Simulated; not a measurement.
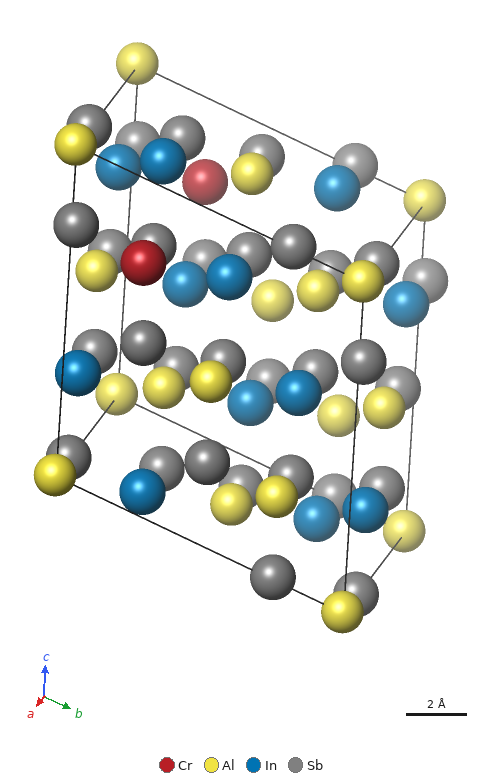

Figure 1. The input geometry (spheres-only view of the cell of the calculation, seen slightly off an axis). An atom can appear more than once, as a periodic image.

**Geometry relaxation, with input and output: Al7CrIn8Sb16 (charge −1) (part 1 of 4)**

System: Al7CrIn8Sb16 (defect cell, 32 atoms in the cell, total charge −1).
Method: DFT PBE, scalar-relativistic, plane waves, PAW, spin-polarised.

The structure derives from a Materials Project entry. It belongs to a series of runs on one base structure; here: Cr on a Al site (a), charge -1, atoms relaxed at the host's cell. Figures and captions count atoms from 1; the log counts them from 0 in places.

### Log
```
Engine: dft, x86_64-unknown-linux-gnu
Pseudopotentials: kind: paw
Pseudopotential: Cr, paw, valence charge 14, recommended cutoff 420 eV (normal), Cr.paw
Pseudopotential: Al, paw, valence charge 3, recommended cutoff 420 eV (normal), Al.paw
Pseudopotential: In, paw, valence charge 13, recommended cutoff 420 eV (normal), In.paw
Pseudopotential: Sb, paw, valence charge 15, recommended cutoff 420 eV (normal), Sb.paw
Functional definition: PBE
  parameter kappa = 0.804
  parameter beta = 0.06672455060314922
  exchange = pbe_x(kappa = kappa, mu = beta*pi^2/3)
  correlation = pbe_c(beta = beta)
Crystal: 32 atoms, lattice volume = 1059.593 Å³
Basis set: ecut = 420 eV, 20833 PW (Γ), exchange–correlation on 150×150×150 points (8 copies of the dense FFT grid, shifted against one another)
Bands: 230, of which v1, the nominal top of the filled ones, is band 190 counted from 1 (189 counted from 0)
Symmetry: 8 space group operations
Space group: I-42m (ITA 121), of the structure as read, at distance tolerance 1.0e-4 Å
Magnetic group: BNS 121.327 (UNI 987), of the structure as read, at distance tolerance 1.0e-4 Å
k-points: 3 of 8 (time reversal used)
Non-local potential: Cr, projectors of the file, l = 0: 3, l = 1: 2, l = 2: 3, l = 3: 1
Non-local potential: Al, projectors of the file, l = 0: 2, l = 1: 2, l = 2: 1
Non-local potential: In, projectors of the file, l = 0: 2, l = 1: 2, l = 2: 2, l = 3: 2
Non-local potential: Sb, projectors of the file, l = 0: 2, l = 1: 2, l = 2: 2, l = 3: 2
PAW form: soft (Blöchl's): semilocal exchange-correlation on the pseudo side does not see the compensation charge
PAW one-centre angular grid: Cr, 590 points (default); XC on 64 Gauss nodes
PAW one-centre angular grid: Al, 110 points (default); XC on 64 Gauss nodes
PAW one-centre angular grid: In, 590 points (default); XC on 64 Gauss nodes
PAW one-centre angular grid: Sb, 590 points (default); XC on 64 Gauss nodes
Initial density: superposition of atomic densities (chi_scale 0.1, normalization cell)
Starting moments: Σ|m| = 3 μB on 1 of 32 sites
Initial wavefunctions: pseudopotential atomic-orbital guess
Functional: x = pbe(κ = 0.804, μ = 0.2195149727645171), c = pbe(β = 0.06672455060314922)
SCF iter   1: F=—  HF=-155672.167727 eV  |F-HF|=—  |Δ(HF+E_count)|=         —  Δρ=1.71e-2 (↑1.42e-2 ↓1.71e-2)  dr2=1.22e1  dr2_m=1.20e-1  M=4.000 μB ∫|m|=4.225 μB  β_m=0.30  ethr=3.10e-3  ⟨swp⟩=6.0  Hψ=5041  notcnv=0  defer=66
Mixer restart at iter 1: flushing history
preconditioner: auto → Kerker (q_TF=auto, 2.300 Å⁻¹)  [metal: Δε(μ)=0.001 eV  Ē_g=10.542 eV  σ=0.020 eV  W_gap=0.02  n_scr=224 (ndim 8)  ℏωp=16.6 eV  f_vac=0.002  D(μ)=14.10/eV (n_scr^D=78)]
spin=Collinear: Kerker preconditioning applied to the charge; magnetization (m = ρ↑ − ρ↓) channel mixes plain (no charge-response kernel on spin).
SCF iter   2: F=—  HF=-155671.384338 eV  |F-HF|=—  |Δ(HF+E_count)|=   7.83e-1  Δρ=1.21e-2 (↑1.02e-2 ↓1.21e-2)  dr2=5.17e0  dr2_m=2.72e-1  M=4.000 μB ∫|m|=4.238 μB  β_m=0.51  ethr=3.10e-3  ⟨swp⟩=2.8  Hψ=2770  notcnv=0  defer=193
preconditioner: auto → Resta (q_TF=auto, 2.300 Å⁻¹)  ε∞=3.4  [insulator: Δε(μ)=0.182 eV  Ē_g=10.648 eV  σ=0.020 eV  W_gap=0.50  n_scr=224 (ndim 8)  ℏωp=16.6 eV  f_vac=0.003  D(μ)=14.16/eV (n_scr^D=78)  ε∞_Penn≈3.4]
spin=Collinear: Resta preconditioning applied to the charge; magnetization (m = ρ↑ − ρ↓) channel mixes plain (no charge-response kernel on spin).
SCF iter   3: F=—  HF=-155670.864454 eV  |F-HF|=—  |Δ(HF+E_count)|=   5.20e-1  Δρ=6.20e-3 (↑4.45e-3 ↓6.20e-3)  dr2=1.35e0  dr2_m=2.54e-2  M=4.000 μB ∫|m|=4.383 μB  β_m=0.55  ethr=1.36e-3  ⟨swp⟩=3.2  Hψ=2472  notcnv=0  defer=206
SCF iter   4: F=—  HF=-155670.817679 eV  |F-HF|=—  |Δ(HF+E_count)|=   4.68e-2  Δρ=3.04e-3 (↑3.04e-3 ↓1.11e-3)  dr2=1.30e-1  dr2_m=2.71e-2  M=4.000 μB ∫|m|=4.529 μB  β_m=0.65  ethr=3.55e-4  ⟨swp⟩=3.2  Hψ=2574  notcnv=0  defer=206
SCF iter   5: F=—  HF=-155670.880987 eV  |F-HF|=—  |Δ(HF+E_count)|=         —  Δρ=1.49e-3 (↑1.49e-3 ↓5.40e-4)  dr2=2.66e-2  dr2_m=7.90e-3  M=4.000 μB ∫|m|=4.619 μB  β_m=0.65  ethr=3.42e-5  ⟨swp⟩=3.3  Hψ=2764  notcnv=0  defer=201
SCF iter   6: F=—  HF=-155670.890334 eV  |F-HF|=—  |Δ(HF+E_count)|=   9.35e-3  Δρ=4.26e-4 (↑4.26e-4 ↓2.23e-4)  dr2=4.55e-3  dr2_m=5.12e-4  M=4.000 μB ∫|m|=4.632 μB  β_m=0.82  ethr=7.00e-6  ⟨swp⟩=2.5  Hψ=2561  notcnv=0  defer=201
SCF iter   7: F=—  HF=-155670.894768 eV  |F-HF|=—  |Δ(HF+E_count)|=   4.43e-3  Δρ=1.66e-4 (↑1.66e-4 ↓7.82e-5)  dr2=1.00e-3  dr2_m=3.33e-5  M=4.000 μB ∫|m|=4.639 μB  β_m=0.91  ethr=1.20e-6  ⟨swp⟩=2.0  Hψ=2552  notcnv=0  defer=201
SCF iter   8: F=—  HF=-155670.895491 eV  |F-HF|=—  |Δ(HF+E_count)|=   7.23e-4  Δρ=7.40e-5 (↑7.40e-5 ↓3.82e-5)  dr2=2.18e-4  dr2_m=5.16e-6  M=4.000 μB ∫|m|=4.641 μB  β_m=0.83  ethr=2.64e-7  ⟨swp⟩=2.0  Hψ=1777  notcnv=0  defer=201
SCF iter   9: F=—  HF=-155670.895533 eV  |F-HF|=—  |Δ(HF+E_count)|=   4.20e-5  Δρ=3.11e-5 (↑3.11e-5 ↓5.98e-6)  dr2=1.47e-5  dr2_m=2.45e-6  M=4.000 μB ∫|m|=4.643 μB  β_m=0.91  ethr=5.74e-8  ⟨swp⟩=2.0  Hψ=2521  notcnv=0  defer=201
SCF iter  10: F=-155670.895536 eV  HF=-155670.895540 eV  |F-HF|=3.30e-6  |Δ(HF+E_count)|=   6.95e-6  Δρ=1.24e-5 (↑1.24e-5 ↓4.17e-6)  dr2=4.11e-6  dr2_m=1.88e-7  M=4.000 μB ∫|m|=4.643 μB  ethr=3.86e-9  ⟨swp⟩=17.2  Hψ=12260  notcnv=0
SCF 1 converged in 10 iterations: F = -155670.895536 eV  dr2 = 4.11e-6
  greatest PAW one-centre occupation: 1.000 electrons in one spin orbital (limit 2), on the Cr atom at site 0 (counted from 0), in its partial waves of l = 0
relax step   1: F+E_penalty+E_count = -155670.89553629 eV  Δ(F+E_penalty+E_count) = +0.000e0 eV  max|allowed force component| = 1.463e-1 eV/Å  Δτ_max = 0.0000 Å  (10 SCF iters, dr2 threshold 1.56e-5 eV, accepted)
Initial density: handed on by an earlier stage of this run
Starting moments: Σ|m| = 3 μB on 1 of 32 sites; this step starts from the density that it was given
Initial wavefunctions: those handed on with the density
iter 1 solved again at ethr=8.60e-6 eV; its pass at ethr=3.10e-3 eV (dr2=3.27e-2 eV) is discarded
SCF iter   1: F=—  HF=-155670.897665 eV  |F-HF|=—  |Δ(HF+E_count)|=         —  Δρ=1.06e-3 (↑1.06e-3 ↓1.00e-3)  dr2=3.34e-2  dr2_m=2.42e-3  M=4.000 μB ∫|m|=4.655 μB  β_m=0.65  ethr=8.60e-6  ⟨swp⟩=2.5  Hψ=4256  notcnv=0  defer=206
preconditioner: auto → Resta (q_TF=auto, 2.300 Å⁻¹)  ε∞=3.3  [insulator: Δε(μ)=0.224 eV  Ē_g=10.925 eV  σ=0.020 eV  W_gap=0.55  n_scr=224 (ndim 8)  ℏωp=16.6 eV  f_vac=0.056  D(μ)=17.29/eV (n_scr^D=86)  ε∞_Penn≈3.3]
spin=Collinear: Resta preconditioning applied to the charge; magnetization (m = ρ↑ − ρ↓) channel mixes plain (no charge-response kernel on spin).
SCF iter   2: F=—  HF=-155670.893675 eV  |F-HF|=—  |Δ(HF+E_count)|=   3.99e-3  Δρ=4.27e-4 (↑4.27e-4 ↓4.20e-4)  dr2=5.29e-3  dr2_m=2.61e-4  M=4.000 μB ∫|m|=4.651 μB  β_m=0.63  ethr=8.60e-6  ⟨swp⟩=2.0  Hψ=1625  notcnv=0  defer=206
SCF iter   3: F=—  HF=-155670.893552 eV  |F-HF|=—  |Δ(HF+E_count)|=   1.24e-4  Δρ=1.23e-4 (↑1.23e-4 ↓1.15e-4)  dr2=6.74e-4  dr2_m=1.73e-5  M=4.000 μB ∫|m|=4.649 μB  β_m=0.68  ethr=1.39e-6  ⟨swp⟩=2.0  Hψ=1692  notcnv=0  defer=206
SCF iter   4: F=—  HF=-155670.893608 eV  |F-HF|=—  |Δ(HF+E_count)|=   5.64e-5  Δρ=2.87e-5 (↑2.87e-5 ↓2.56e-5)  dr2=3.02e-5  dr2_m=1.10e-6  M=4.000 μB ∫|m|=4.647 μB  β_m=0.82  ethr=1.77e-7  ⟨swp⟩=2.0  Hψ=1735  notcnv=0  defer=206
SCF iter   5: F=—  HF=-155670.893637 eV  |F-HF|=—  |Δ(HF+E_count)|=   2.94e-5  Δρ=9.92e-6 (↑9.92e-6 ↓8.34e-6)  dr2=3.78e-6  dr2_m=2.01e-7  M=4.000 μB ∫|m|=4.647 μB  β_m=0.90  ethr=7.95e-9  ⟨swp⟩=2.5  Hψ=2521  notcnv=0  defer=206
SCF iter   6: F=—  HF=-155670.893642 eV  |F-HF|=—  |Δ(HF+E_count)|=   4.33e-6  Δρ=5.62e-6 (↑5.62e-6 ↓2.05e-6)  dr2=9.22e-7  dr2_m=5.12e-8  M=4.000 μB ∫|m|=4.647 μB  β_m=0.93  ethr=9.96e-10  ⟨swp⟩=2.0  Hψ=2521  notcnv=0  defer=206
SCF iter   7: F=—  HF=-155670.893642 eV  |F-HF|=—  |Δ(HF+E_count)|=   5.92e-7  Δρ=9.27e-6 (↑9.27e-6 ↓2.01e-6)  dr2=1.48e-6  dr2_m=1.39e-7  M=4.000 μB ∫|m|=4.647 μB  β_m=0.78  ethr=2.43e-10  ⟨swp⟩=2.5  Hψ=2583  notcnv=0  defer=206
SCF iter   8: F=-155670.893642 eV  HF=-155670.893642 eV  |F-HF|=1.18e-7  |Δ(HF+E_count)|=   1.08e-7  Δρ=2.33e-6 (↑2.33e-6 ↓6.77e-7)  dr2=1.45e-7  dr2_m=7.95e-9  M=4.000 μB ∫|m|=4.647 μB  ethr=2.43e-10  ⟨swp⟩=14.5  Hψ=10886  notcnv=0
SCF 2 converged in 8 iterations: F = -155670.893642 eV  dr2 = 1.45e-7
relax step   2: F+E_penalty+E_count = -155670.89364214 eV  Δ(F+E_penalty+E_count) = +1.894e-3 eV  max|allowed force component| = 1.590e-1 eV/Å  Δτ_max = 0.0545 Å  (8 SCF iters, dr2 threshold 1.34e-6 eV, rejected (line search))
SCF iter   1: F=—  HF=-155670.919850 eV  |F-HF|=—  |Δ(HF+E_count)|=         —  Δρ=5.23e-4 (↑5.23e-4 ↓5.12e-4)  dr2=9.45e-3  dr2_m=3.51e-4  M=4.000 μB ∫|m|=4.645 μB  β_m=0.65  ethr=2.50e-5  ⟨swp⟩=4.5  Hψ=2639  notcnv=0  defer=205
preconditioner: auto → Resta (q_TF=auto, 2.300 Å⁻¹)  ε∞=3.3  [insulator: Δε(μ)=0.216 eV  Ē_g=10.926 eV  σ=0.020 eV  W_gap=0.53  n_scr=224 (ndim 8)  ℏωp=16.6 eV  f_vac=0.056  D(μ)=16.07/eV (n_scr^D=78)  ε∞_Penn≈3.3]
spin=Collinear: Resta preconditioning applied to the charge; magnetization (m = ρ↑ − ρ↓) channel mixes plain (no charge-response kernel on spin).
SCF iter   2: F=—  HF=-155670.919108 eV  |F-HF|=—  |Δ(HF+E_count)|=   7.42e-4  Δρ=2.37e-4 (↑2.37e-4 ↓2.14e-4)  dr2=1.52e-3  dr2_m=6.30e-5  M=4.000 μB ∫|m|=4.646 μB  β_m=0.64  ethr=2.49e-6  ⟨swp⟩=1.5  Hψ=1598  notcnv=0  defer=205
SCF iter   3: F=—  HF=-155670.919057 eV  |F-HF|=—  |Δ(HF+E_count)|=   5.13e-5  Δρ=7.18e-5 (↑7.18e-5 ↓6.58e-5)  dr2=2.15e-4  dr2_m=1.93e-6  M=4.000 μB ∫|m|=4.648 μB  β_m=0.70  ethr=4.00e-7  ⟨swp⟩=2.0  Hψ=2115  notcnv=0  defer=205
SCF iter   4: F=—  HF=-155670.919077 eV  |F-HF|=—  |Δ(HF+E_count)|=   2.05e-5  Δρ=3.42e-5 (↑3.42e-5 ↓1.51e-5)  dr2=2.25e-5  dr2_m=1.60e-6  M=4.000 μB ∫|m|=4.648 μB  β_m=0.65  ethr=5.66e-8  ⟨swp⟩=2.0  Hψ=2521  notcnv=0  defer=205
SCF iter   5: F=—  HF=-155670.919084 eV  |F-HF|=—  |Δ(HF+E_count)|=   6.97e-6  Δρ=1.34e-5 (↑1.34e-5 ↓8.72e-6)  dr2=3.54e-6  dr2_m=4.24e-7  M=4.000 μB ∫|m|=4.648 μB  β_m=0.75  ethr=5.92e-9  ⟨swp⟩=2.3  Hψ=2523  notcnv=0  defer=205
SCF iter   6: F=—  HF=-155670.919087 eV  |F-HF|=—  |Δ(HF+E_count)|=   2.94e-6  Δρ=2.63e-6 (↑2.58e-6 ↓2.63e-6)  dr2=4.73e-7  dr2_m=2.35e-9  M=4.000 μB ∫|m|=4.648 μB  β_m=0.78  ethr=9.33e-10  ⟨swp⟩=2.0  Hψ=2521  notcnv=0  defer=205
SCF iter   7: F=—  HF=-155670.919088 eV  |F-HF|=—  |Δ(HF+E_count)|=   4.70e-7  Δρ=7.90e-7 (↑7.90e-7 ↓7.15e-7)  dr2=3.56e-8  dr2_m=4.22e-10  M=4.000 μB ∫|m|=4.649 μB  β_m=0.89  ethr=1.25e-10  ⟨swp⟩=2.0  Hψ=2515  notcnv=0  defer=205
SCF iter   8: F=-155670.919088 eV  HF=-155670.919088 eV  |F-HF|=1.69e-8  |Δ(HF+E_count)|=   6.04e-8  Δρ=7.44e-7 (↑7.44e-7 ↓3.17e-7)  dr2=2.28e-8  dr2_m=5.76e-10  M=4.000 μB ∫|m|=4.649 μB  ethr=9.37e-12  ⟨swp⟩=14.2  Hψ=9477  notcnv=0
SCF 3 converged in 8 iterations: F = -155670.919088 eV  dr2 = 2.28e-8
relax step   3: F+E_penalty+E_count = -155670.91908769 eV  Δ(F+E_penalty+E_count) = -2.355e-2 eV  max|allowed force component| = 7.641e-3 eV/Å  Δτ_max = 0.0262 Å  (8 SCF iters, accepted)
```

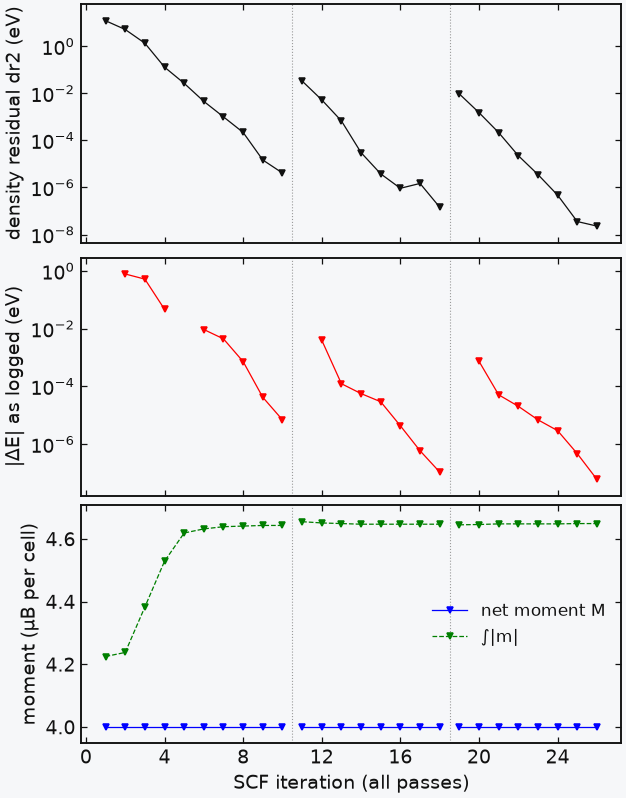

Figure 2. Convergence of the self-consistent field: density residual dr2, size of the energy change and magnetic moment against the SCF iteration. The dotted lines part the SCF passes of the relaxation: geometry steps, rejected trials and re-solves on a re-selected basis. The passes take 10, 8 and 8 iterations. The net moment stays at 4.0 μB per cell.

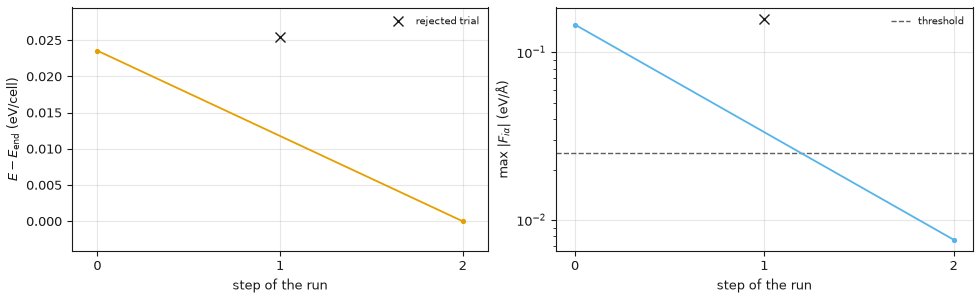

Figure 3. Progress of the relaxation, step by step (the first geometry is step 0 here and step 1 in the log).

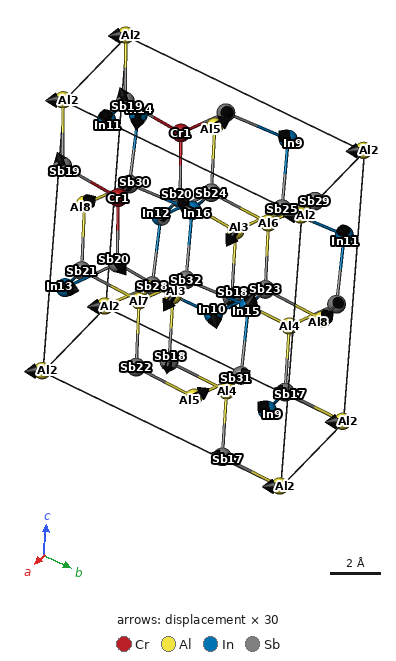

Figure 4. The starting structure with the displacements as black arrows, magnified 30 times (ball-and-stick view of the cell of the calculation, seen slightly off an axis). The largest moves, 0.026 Å, are those of Al2, Al3, Al5 and Al8. By element the largest moves are Al 0.026 Å, In 0.024 Å, Sb 0.021 Å. Cr stays in place. The cell stays as it was. Among the contacts that change: Al2–Sb19 2.700 → 2.679 Å, In10–Sb26 2.863 → 2.844 Å, Cr1–Sb19 2.685 → 2.702 Å, Al2–Sb28 2.718 → 2.729 Å. After 2 geometry steps the energy has fallen by 23.6 meV per cell of the calculation. The largest force component goes from 0.15 to 0.0076 eV/Å. The line search rejected the trial step at point 1 (counted from 0) and went back. (Atoms are counted from 1 in the order of the input.)

```
SCF converged after 8 iterations
Magnetization: 4.0000 μB (192.0000 up, 188.0000 down)
Absolute magnetization: 4.6599 μB (∫|ρ↑−ρ↓|, with the PAW one-centre terms)
Spin contamination: 0.2471 ħ² per cell (⟨S²⟩ above its minimum at these occupations)
Per-site moments (μB) at R_I (Å): [(3.463453143120974, 1.1144111858555152), (0.00884617533892568, 1.1051425528721026), (0.008846175338925653, 1.1051425528721013), (0.0029376162359922115, 1.1157863713676999), (0.008846175338925505, 1.1051425528721024), (0.0026321358625186588, 1.1217862367246372), (0.002632135862518912, 1.1217862367246372), (0.00884617533892589, 1.1051425528721015), (0.006567485902884908, 1.173164250874271), (0.006567485902884712, 1.1731642508742717), (0.006567485902884951, 1.173164250874272), (0.006567485902885328, 1.1731642508742717), (0.006567485902885022, 1.1731642508742712), (0.00656748590288511, 1.1731642508742721), (0.006567485902884654, 1.1731642508742712), (0.006567485902884627, 1.173164250874272), (0.0029101910022001965, 1.115786371367702), (0.0029101910021999415, 1.1157863713676999), (-0.03927134583381209, 1.1051425528721026), (-0.039271345833811803, 1.1051425528721013), (0.0008125518605893541, 1.1217862367246376), (0.0008125518605892716, 1.1217862367246374), (0.0008125518605892693, 1.1217862367246374), (0.0008125518605895208, 1.1217862367246372), (0.0008125518605892572, 1.1217862367246378), (-0.039271345833811554, 1.1051425528721024), (0.0029101910022000807, 1.1157863713677012), (0.0008125518605894472, 1.1217862367246376), (0.0008125518605894504, 1.1217862367246374), (-0.03927134583381106, 1.1051425528721015), (0.002910191002200035, 1.1157863713677014), (0.0008125518605894566, 1.1217862367246372)]
Free energy (F): -155670.919088 eV
Harris-Foulkes:  -155670.919088 eV  (|F-HF|=1.69e-8)
Internal energy: -155670.915954 eV  (E = F + TS)
E sigma→0 (E₀):  -155670.917521 eV
Entropy (-TS):   -0.003134 eV (-0.098 meV/atom)
Fermi energy:    6.608961 eV
--- Per-component energies (eV) ---
  E_band       = -4211.844353
  E_kinetic    = 5753.520090
  E_local      = -45127.243689  (includes V_loc(G=0)·N_el)
  E_nonlocal   = 8906.369021
  E_hartree    = 19806.094135
  E_xc         = -4347.491146
  E_vxc        = -2705.182023  (∫ρ·V_xc dr)
  E_paw        = -110938.594330  (= ΣΔE_a)
  E_vpaw       = -10651.490000  (= ΣTr[D̂ρ^β])
  E_aug_tail   = 0.000540  (compensation charges beyond the density's cutoff)
  E_ewald      = -29723.570576
  E_smearing   = -0.003134  (= −TS)
  E_closure    = 0.000000  (closes the sum)
  E_deformation_potential = -11.826671  (in the stress; not in F)
  Σ components = -155670.919088   (vs F -155670.919088, Δ=0.00e0)
```

The PBE relaxation behind this (32 atoms in its input) took 3 min of wall time on 4 threads of virtual AMD Turin (Zen 5), with a peak memory of 4.8 GiB. The command was `dft run input.yaml --threads 4 --pin off --max-ram 10240MiB --backend cpu --events-out ev --progress --plain --runs-dir out`. The machine was shared, so the time is rough. The program was a development build.
